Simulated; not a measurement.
Given this structure:

```
Sn O
1.0
     0.00000   -4.75309    3.19699
    -4.75309    0.00000    3.19699
    -4.75309   -4.75309   -3.19699
Sn O
6 12
Cartesian
  0.0000 0.0000 0.0000
  -4.7894 -4.6723 -0.0172
  -4.6854 -4.7577 3.1460
  -2.3250 -7.0741 1.6344
  -2.3481 -2.3885 1.6195
  -7.1371 -7.0715 1.6588
  -8.0193 -8.0300 3.1938
  -3.3299 -3.2758 0.0542
  -3.2626 -3.3159 3.2697
  -3.6939 -5.6042 1.5204
  -3.8853 -0.9537 1.5361
  -8.5937 -5.6324 1.6487
  -6.1985 -6.1608 3.1813
  -1.5071 -1.3971 0.0135
  -6.2279 -6.1571 0.0763
  -5.5540 -3.7462 1.5650
  -0.9706 -3.8584 1.6223
  -5.6469 -8.5374 1.5180
```

### What does this file describe?

This is SnO₂. All rotations and mirrors are lost; the group is P1. It is a distorted form of a primitive tetragonal structure, space group P4_2/mnm (No. 136) within 0.25 Å: rutile. With Z = 6, the cell contains 6 Sn, 12 O. Each Sn has six O in a distorted octahedral arrangement at 1.99 to 2.16 Å. The neighbours of O are three Sn at 1.99 to 2.16 Å. The bonds build a three-dimensional framework.

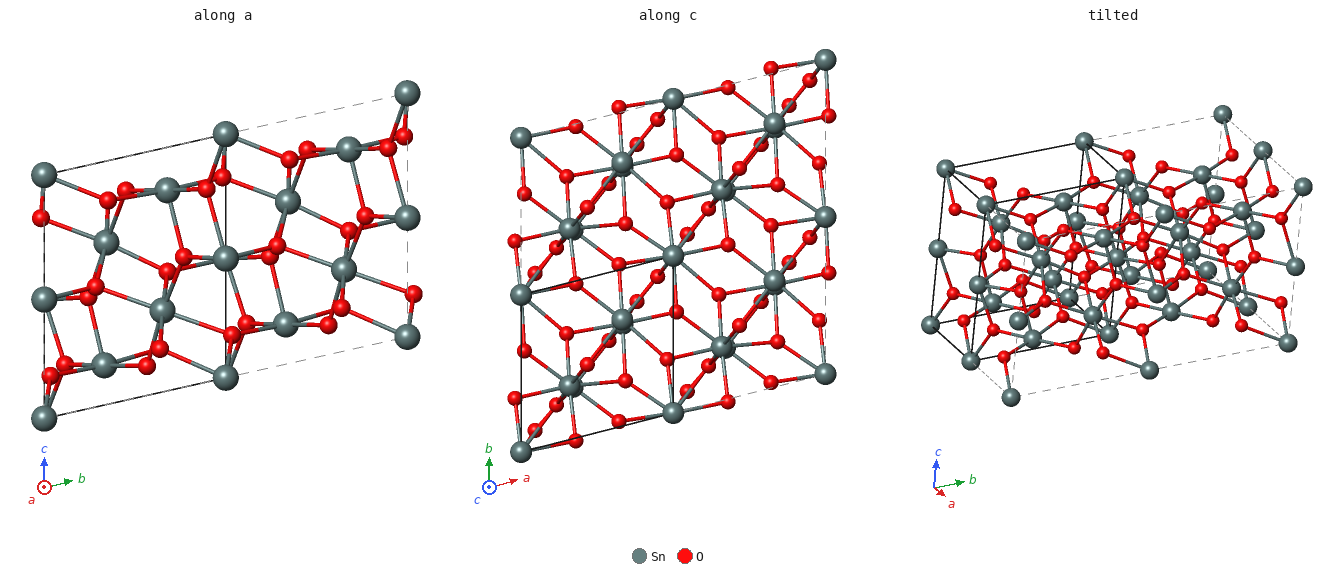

The image is a ball-and-stick drawing of a crystal, viewed along the a axis, along the c axis and slightly off an axis. The structure is repeated 2×2×1 times; solid lines mark one unit cell. Colours: tin teal, oxygen red.

The cell started as a measured structure from the Crystallography Open Database. Later steps of the study changed the cell or its atoms. It was run through an electronic-structure code as a DFT input.

At this level of theory the cell isn't at rest (compressed, at 9 GPa and force components up to 1.2 eV/Å), so its distances can differ from those at equilibrium, the more so the softer the solid.

Time and hardware: the PBE single point behind this (18 atoms in its input) took 37 s of wall time on 4 threads (processor not recorded). Command: `dft run input.yaml --threads 4 --pin off --max-ram 5120MiB --backend cpu --events-out ev --progress --plain --runs-dir out`. The program was a development build.
